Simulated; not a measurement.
## Zn8HS8F: single-point calculation (part 1 of 2)

The run: single-point calculation of Zn8HS8F (slab, 18 atoms in the cell). Method and program: DFT PBE+D3(BJ), scalar-relativistic, plane waves, PAW, no spin polarisation.

The structure derives from an entry of the Crystallography Open Database. It belongs to a series of runs on one base structure; here: the whole at its places in the relaxed adsorbed structure. Figures and captions count atoms from 1; the log counts them from 0 in places.

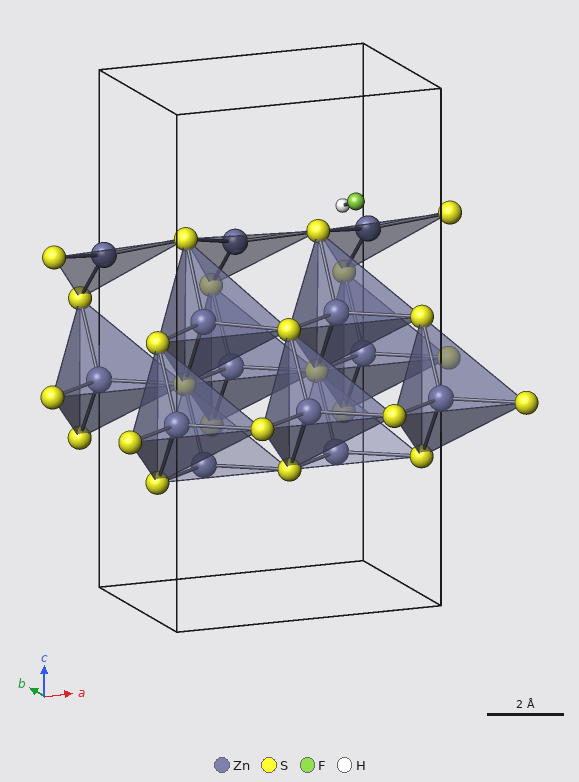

Figure 1. The structure as given in the input (polyhedral view of the cell of the calculation, with the vacuum cut short, seen slightly off an axis; polyhedra are completed across the faces of the cell).

### Input
```yaml
crystal:
  lattice:
    - [7.6016913818, 0.0, 0.0]
    - [0.0, 5.3752075245, 0.0]
    - [0.0, 0.0, 24.6313685363]
  atoms:
    - { symbol: Zn, position: [0.25, 0.5, 0.3247890992] }
    - { symbol: Zn, position: [0.75, 0.5, 0.3247890992] }
    - { symbol: S, position: [0.5, 0.25, 0.3247890992] }
    - { symbol: S, position: [0.0, 0.25, 0.3247890992] }
    - { symbol: Zn, position: [0.5, 0.0, 0.4019436773] }
    - { symbol: Zn, position: [0.0, 0.0, 0.4019436773] }
    - { symbol: S, position: [0.75, 0.75, 0.4019436773] }
    - { symbol: S, position: [0.25, 0.75, 0.4019436773] }
    - { symbol: Zn, position: [0.75, 0.4950959324, 0.4799801234] }
    - { symbol: Zn, position: [0.25, 0.507505224, 0.4834281572] }
    - { symbol: S, position: [0.001781302, 0.2510942715, 0.4798509239] }
    - { symbol: S, position: [0.498218698, 0.2510942715, 0.4798509239] }
    - { symbol: Zn, position: [0.0016586669, -0.0567150241, 0.5432978862] }
    - { symbol: Zn, position: [0.4983413331, -0.0567150241, 0.5432978862] }
    - { symbol: S, position: [0.25, 0.7331793101, 0.5641796309] }
    - { symbol: S, position: [0.75, 0.729669831, 0.5585821523] }
    - { symbol: F, position: [0.75, 0.245326489, 0.615618208] }
    - { symbol: H, position: [0.75, 0.4157096642, 0.6025995545] }
basis:
  ecutwfc: 420
kpoints:
  mp_grid: { grid: [2, 3, 1] }
hamiltonian:
  xc: pbe
  dispersion: d3bj
scf:
  occupations: { method: gaussian, width: 0.05 }
output:
  forces: true
  eigenvalues: true
  write_density: true
  volumetric_format: npy
efield:
  axis: 3
  dipole_correction: true
  ramp_width: 0.04
```

Run on 4 threads of AMD EPYC (Zen 4), 16 GiB of memory available, shared host.

Launched with:
```bash
dft run input.yaml --threads 4 --pin off --max-ram 12288MiB --backend cpu --events-out ev --progress --plain --runs-dir out
```

### The program's output
```
Engine: dft, x86_64-unknown-linux-gnu
Pseudopotentials: kind: paw
Pseudopotential: Zn, paw, valence charge 12, recommended cutoff 420 eV (normal), Zn.paw
Pseudopotential: S, paw, valence charge 6, recommended cutoff 420 eV (normal), S.paw
Pseudopotential: F, paw, valence charge 7, recommended cutoff 420 eV (normal), F.paw
Pseudopotential: H, paw, valence charge 1, recommended cutoff 420 eV (normal), H.paw
Functional definition: PBE
  parameter kappa = 0.804
  parameter beta = 0.06672455060314922
  exchange = pbe_x(kappa = kappa, mu = beta*pi^2/3)
  correlation = pbe_c(beta = beta)
Crystal: 18 atoms, lattice volume = 1006.454 Å³
Basis set: ecut = 420 eV, 19579 PW (Γ), exchange–correlation on 108×72×360 points (8 copies of the dense FFT grid, shifted against one another)
Bands: 94, of which v1, the nominal top of the filled ones, is band 76 counted from 1 (75 counted from 0)
Symmetry: 2 space group operations
Space group: Pm (ITA 6), of the structure as read, at distance tolerance 1.0e-4 Å
k-points: 4 of 6 (time reversal used)
Non-local potential: Zn, projectors of the file, l = 0: 2, l = 1: 2, l = 2: 3, l = 3: 1
Non-local potential: S, projectors of the file, l = 0: 2, l = 1: 2, l = 2: 2
Non-local potential: F, projectors of the file, l = 0: 2, l = 1: 2, l = 2: 1
Non-local potential: H, projectors of the file, l = 0: 2, l = 1: 1
PAW form: soft (Blöchl's): semilocal exchange-correlation on the pseudo side does not see the compensation charge
PAW one-centre angular grid: Zn, 590 points (default); XC on 64 Gauss nodes
PAW one-centre angular grid: S, 110 points (default); XC on 64 Gauss nodes
PAW one-centre angular grid: F, 110 points (default); XC on 64 Gauss nodes
PAW one-centre angular grid: H, 110 points (default); XC on 64 Gauss nodes
Initial density: superposition of atomic densities (neutral atoms: chi_scale 0, normalization atom), corrected by the library's trained network
Initial wavefunctions: pseudopotential atomic-orbital guess
Functional: x = pbe(κ = 0.804, μ = 0.2195149727645171), c = pbe(β = 0.06672455060314922)
SCF iter   1: F=—  HF=-34606.973670 eV  |F-HF|=—  |Δ(HF+E_count)|=         —  Δρ=1.15e-3  dr2=4.87e-2  ethr=1.77e-3  p=-0.166 e·Å  D=-2.99e-2 V/Å  ΔV_dip=0.74 eV  dr2_dipole=8.55e-3  V_vac-E_F(+/−)=5.18/4.45 eV  ⟨swp⟩=8.8  Hψ=1882  notcnv=0  defer=20
efield: sawtooth ramp at fractional position 0.9502 (placed from the atoms, in the widest stretch of the axis that holds none; the zero of the levels goes with the place), width 0.0400; the density the first Hamiltonian is built on has a dipole p = -0.166 e·Å; the dipole correction subtracts the counter field D = -2.99e-2 V/Å, which shifts the + side's vacuum level by +0.74 eV against the − side's; the planar-averaged density in the ramp window peaks in size at 4.6e-6 e/Å³
preconditioner: auto → Resta (q_TF=auto, 1.991 Å⁻¹)  ε∞=2.9  [insulator: Δε(μ)=1.829 eV  Ē_g=10.553 eV  σ=0.050 eV  W_gap=1.00  n_scr=132 (ndim 8)  ℏωp=14.4 eV  f_vac=0.630  D(μ)=0.00/eV (n_scr^D=0)  ε∞_Penn≈2.9  vacuum switching on, ρ_ref=8.1e-3 e/Å³]
SCF iter   2: F=—  HF=-34606.968799 eV  |F-HF|=—  |Δ(HF+E_count)|=   4.87e-3  Δρ=7.02e-4  dr2=5.69e-3  ethr=3.20e-5  p=-0.230 e·Å  D=-4.13e-2 V/Å  ΔV_dip=1.02 eV  dr2_dipole=1.06e-5  V_vac-E_F(+/−)=5.44/4.43 eV  ⟨swp⟩=2.2  Hψ=726  notcnv=0  defer=51
SCF iter   3: F=—  HF=-34606.968475 eV  |F-HF|=—  |Δ(HF+E_count)|=   3.24e-4  Δρ=3.05e-4  dr2=1.22e-3  ethr=3.75e-6  p=-0.232 e·Å  D=-4.16e-2 V/Å  ΔV_dip=1.03 eV  dr2_dipole=1.17e-4  V_vac-E_F(+/−)=5.46/4.44 eV  ⟨swp⟩=2.0  Hψ=627  notcnv=0  defer=51
SCF iter   4: F=—  HF=-34606.968889 eV  |F-HF|=—  |Δ(HF+E_count)|=   4.14e-4  Δρ=1.59e-4  dr2=2.06e-4  ethr=8.01e-7  p=-0.245 e·Å  D=-4.40e-2 V/Å  ΔV_dip=1.08 eV  dr2_dipole=1.57e-7  V_vac-E_F(+/−)=5.52/4.43 eV  ⟨swp⟩=2.0  Hψ=627  notcnv=0  defer=51
SCF iter   5: F=—  HF=-34606.968855 eV  |F-HF|=—  |Δ(HF+E_count)|=   3.35e-5  Δρ=5.15e-5  dr2=2.56e-5  ethr=1.35e-7  p=-0.246 e·Å  D=-4.42e-2 V/Å  ΔV_dip=1.09 eV  dr2_dipole=1.28e-7  V_vac-E_F(+/−)=5.52/4.44 eV  ⟨swp⟩=2.0  Hψ=591  notcnv=0  defer=51
SCF iter   6: F=—  HF=-34606.968877 eV  |F-HF|=—  |Δ(HF+E_count)|=   2.17e-5  Δρ=1.87e-5  dr2=3.97e-6  ethr=1.68e-8  p=-0.246 e·Å  D=-4.43e-2 V/Å  ΔV_dip=1.09 eV  dr2_dipole=3.13e-7  V_vac-E_F(+/−)=5.53/4.44 eV  ⟨swp⟩=2.0  Hψ=627  notcnv=0  defer=51
SCF iter   7: F=—  HF=-34606.968878 eV  |F-HF|=—  |Δ(HF+E_count)|=   1.13e-6  Δρ=6.62e-6  dr2=3.80e-7  ethr=2.61e-9  p=-0.247 e·Å  D=-4.43e-2 V/Å  ΔV_dip=1.09 eV  dr2_dipole=7.55e-9  V_vac-E_F(+/−)=5.53/4.44 eV  ⟨swp⟩=2.0  Hψ=627  notcnv=0  defer=51
SCF iter   8: F=-34606.968879 eV  HF=-34606.968878 eV  |F-HF|=2.48e-8  |Δ(HF+E_count)|=   4.91e-7  Δρ=2.38e-6  dr2=4.96e-8  ethr=6.58e-11  p=-0.247 e·Å  D=-4.43e-2 V/Å  ΔV_dip=1.09 eV  dr2_dipole=2.54e-12  V_vac-E_F(+/−)=5.53/4.44 eV  ⟨swp⟩=18.5  Hψ=2423  notcnv=0
SCF 1 converged in 8 iterations: F = -34606.968879 eV  dr2 = 4.96e-8
  greatest PAW one-centre occupation: 0.985 electrons in one spin orbital (limit 2), on the Zn atom at site 13 (counted from 0), in its partial waves of l = 2
```

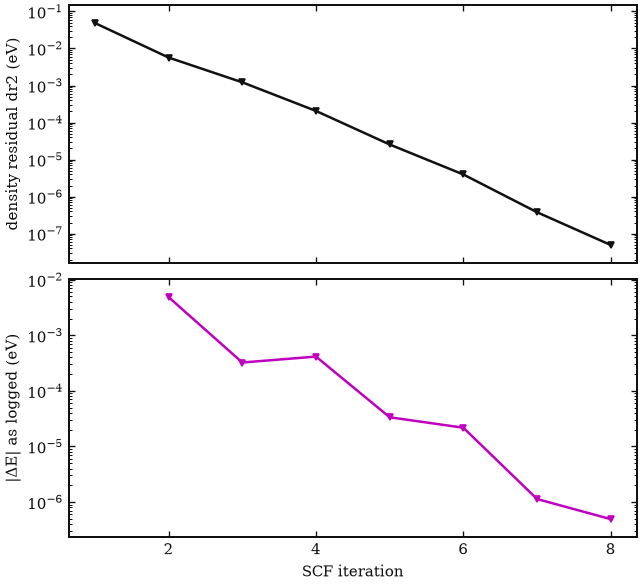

Figure 2. Convergence of the self-consistent field: density residual dr2 and size of the energy change against the SCF iteration. The residual falls at every step.

```
SCF converged after 8 iterations
Free energy (F): -34606.968879 eV
Harris-Foulkes:  -34606.968878 eV  (|F-HF|=2.48e-8)
Internal energy: -34606.968879 eV  (E = F + TS)
E sigma→0 (E₀):  -34606.968879 eV
Fermi energy:    -1.237899 eV
Dipole field:    D = -0.044336 V/Å  (p = -0.246600 e·Å, saw-weighted, corrected)
Work function:   Φ+ = 5.5285 eV   Φ− = 4.4365 eV
Levels:          The Fermi level and band energies are counted from a zero that moves with the ramp; work functions are not
--- Per-component energies (eV) ---
  E_band       = -1186.038598
  E_kinetic    = 2119.915650
  E_local      = -114942.186707  (includes V_loc(G=0)·N_el)
  E_nonlocal   = 5217.279350
  E_hartree    = 55465.634542
  E_xc         = -1959.206922
  E_vxc        = -1223.404551  (∫ρ·V_xc dr)
  E_paw        = -19629.013561  (= ΣΔE_a)
  E_vpaw       = -3285.288975  (= ΣTr[D̂ρ^β])
  E_aug_tail   = -0.001914  (compensation charges beyond the density's cutoff)
  E_efield     = 0.005467  (sawtooth field / dipole correction)
  E_vefield    = -3.594876  (∫n·V_field dr)
  E_ewald      = 39124.340744
  E_disp       = -3.735526  (pairwise vdW)
  E_smearing   = -0.000000  (= −TS)
  E_closure    = -0.000000  (closes the sum)
  Σ components = -34606.968879   (vs F -34606.968879, Δ=0.00e0)
--- Forces (eV/Å), atoms counted from 1 ---
  atom   1  Zn     0.00000000    -1.11261053     1.11956704
  atom   2  Zn     0.00000000    -1.10188661     1.08930372
  atom   3  S      0.00937396     0.59064268    -0.89713140
  atom   4  S     -0.00937396     0.59064268    -0.89713140
  atom   5  Zn    -0.04063026     0.28962713    -0.05792967
  atom   6  Zn     0.04063026     0.28962713    -0.05792967
  atom   7  S      0.00000000     0.25583602    -0.22348599
  atom   8  S      0.00000000     0.20337906    -0.07513318
  atom   9  Zn     0.00000000     0.00241196     0.00820120
  atom  10  Zn     0.00000000    -0.00359082     0.00292025
  atom  11  S      0.00757140    -0.00506852    -0.00055879
  atom  12  S     -0.00757140    -0.00506852    -0.00055879
  atom  13  Zn     0.00032248     0.00555566     0.00420922
  atom  14  Zn    -0.00032248     0.00555566     0.00420922
  atom  15  S      0.00000000     0.00190111    -0.00839768
  atom  16  S      0.00000000    -0.00570147    -0.01064896
  atom  17  F      0.00000000     0.01417671    -0.00753842
  atom  18  H      0.00000000    -0.01541235     0.00804973
  max |Σ_I F_I| component: 1.70e-5 eV/Å
--- Band table (eV) ---
  k-point 0: bands = ["-25.6064", "-15.1474", "-14.5159", "-14.3873", "-14.3326", "-14.0416", "-13.8049", "-13.7067", "-13.4759", "-9.3295", "-8.6235", "-8.5926", "-8.5881", "-8.5267", "-8.5185", "-8.4780", "-8.4735", "-8.4163", "-8.4102", "-8.4056", "-8.3869", "-8.3780", "-8.3599", "-8.3502", "-8.3422", "-8.2574", "-8.2532", "-8.2407", "-8.2070", "-8.2053", "-8.1639", "-8.1636", "-8.1512", "-8.1397", "-8.1322", "-8.1226", "-8.1159", "-8.1156", "-8.0809", "-8.0242", "-8.0117", "-8.0064", "-8.0017", "-7.9769", "-7.9697", "-7.9211", "-7.8906", "-7.8837", "-7.8553", "-7.7717", "-6.5661", "-6.4193", "-6.3990", "-6.2629", "-6.0463", "-6.0362", "-5.5539", "-5.5147", "-5.3293", "-4.7918", "-4.7557", "-4.5192", "-4.2925", "-4.1191", "-4.1074", "-3.9369", "-3.8900", "-3.7858", "-3.7738", "-3.3300", "-3.2512", "-2.7835", "-2.6655", "-2.4713", "-2.4027", "-2.1632", "-0.3126", "0.6178", "1.0329", "1.1466", "1.6486", "2.1024", "2.2925", "2.3589", "2.4908", "2.5456", "2.8246", "2.8877", "2.9704", "3.0960", "3.6653", "3.7898", "4.0703", "4.3061"]
```

Time and hardware: the PBE+D3(BJ) single point behind this (18 atoms in its input) took 8.4 s on 4 threads of AMD EPYC 9R14 (Zen 4). The machine was shared with other jobs. The program was a development build.
